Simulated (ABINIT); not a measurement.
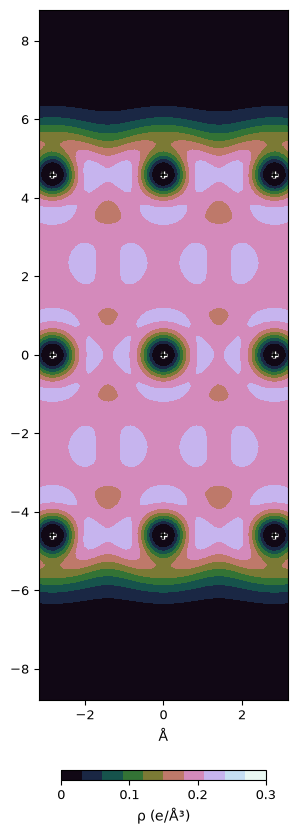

The valence electron density on a plane through atoms (crosses mark nuclei in the plane).

The calculation used Kohn-Sham DFT of a periodic cell, PBE, JTH PAW PBE v2.0 in ABINIT 10.8.3.

Candidates:
A. Al (slab), a = 2.83 Å, b = 2.83 Å, c = 24.19 Å, α = 90.00°, β = 90.00°, γ = 120.00°. 
B. BN, a = 2.50 Å, b = 6.99 Å, c = 4.33 Å, α = 90.00°, β = 90.00°, γ = 90.00°. Space group Fmm2; a cell that goes back to a database of computed crystals (as listed there, or changed since), not necessarily the ambient phase; computed pressure about 3 GPa in this cell.
C. Co (slab), a = 2.49 Å, b = 2.49 Å, c = 25.08 Å, α = 90.00°, β = 90.00°, γ = 120.00°. Not relaxed (largest force 0.4 eV/Å); spin-polarised.

Which system is this?

Answer. Candidate A: Al on the (11̄0) plane of the calculation cell, a cut from vacuum to vacuum, which holds Al. Al–Al (2.83 Å): ρ is about 0.21 e/Å³ halfway.

Cost: 3 timed runs behind this needed 22 s to 30 min of wall time each, on 1 to 4 threads or MPI ranks of Arm Neoverse V1 or Arm Neoverse V2. For example: PBE single point, 34 s on one thread. Launch command of the longest: `mpirun --bind-to none -np 4 abinit run.abi > log 2>&1`. The hosts were shared with other jobs.
